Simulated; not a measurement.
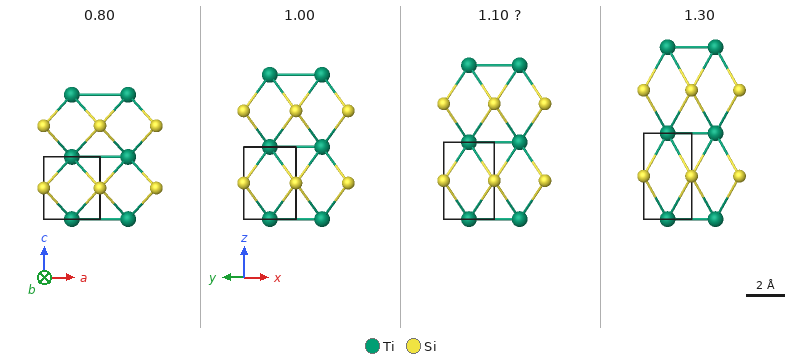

Solid TiSi (Cmmm): the ratio of the cell's length along z to its lengths across, counted as 1 for the reference, is changed at fixed volume (a c/a path), with the atoms kept at their fractional coordinates. x, y and z are the Cartesian axes of the input. Style: ball-and-stick. Shown: the cell of the calculation, repeated 2 × 3 × 2 with one cell outlined, along the b axis.

These are results of DFT PBE, scalar-relativistic, plane waves, PAW, not measurements. (plane-wave cutoff 420 eV; k-point mesh 20 × 20 × 14; occupations gaussian; smearing width 0.15 eV; no spin polarisation). Energies (free energies at the smearing named) are counted from the cell as listed in its source, which wasn't relaxed.

```json
{"axial ratio over its reference value": "0.80", "E − E(ref) (meV/atom)": "123.6"}
{"axial ratio over its reference value": "0.85", "E − E(ref) (meV/atom)": "77.6"}
{"axial ratio over its reference value": "0.92", "E − E(ref) (meV/atom)": "24.9"}
{"axial ratio over its reference value": "0.96", "E − E(ref) (meV/atom)": "6.9"}
{"axial ratio over its reference value": "1.00", "E − E(ref) (meV/atom)": "0.0"}
{"axial ratio over its reference value": "1.05", "E − E(ref) (meV/atom)": "7.6"}
{"axial ratio over its reference value": "1.10", "E − E(ref) (meV/atom)": "?"}
{"axial ratio over its reference value": "1.20", "E − E(ref) (meV/atom)": "120.6"}
{"axial ratio over its reference value": "1.30", "E − E(ref) (meV/atom)": "268.1"}
```

> One row is withheld. What is its energy?

A straight line between the two neighbours gives 45.3 meV/atom. A cubic through the four nearest rows (1.00, 1.05, 1.20, 1.30) gives, with Lagrange weights, (−0.3333)(0.0) + (1.0667)(7.6) + (0.3333)(120.6) + (−0.0667)(268.1) = 30.4 meV/atom. The calculation gives 30.5 meV/atom, so the cubic is 0.1 meV/atom too low and the straight line 14.8 meV/atom too high, as the curve bends upwards here.

The whole profile:

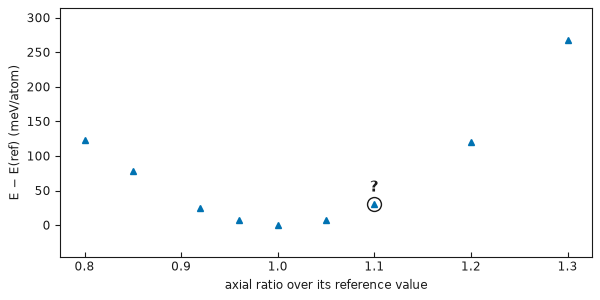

Timing: 9 of the runs behind this (PBE single point; inputs of 2 atoms) took 15 to 21 s of wall time each (median 16 s), on one thread of Arm Neoverse V1. Launch command: `dft run input.yaml --threads 1 --pin off --max-ram 2560MiB --backend cpu --events-out ev --progress --plain --runs-dir out`. The hosts were shared with other jobs. The program was a development build.
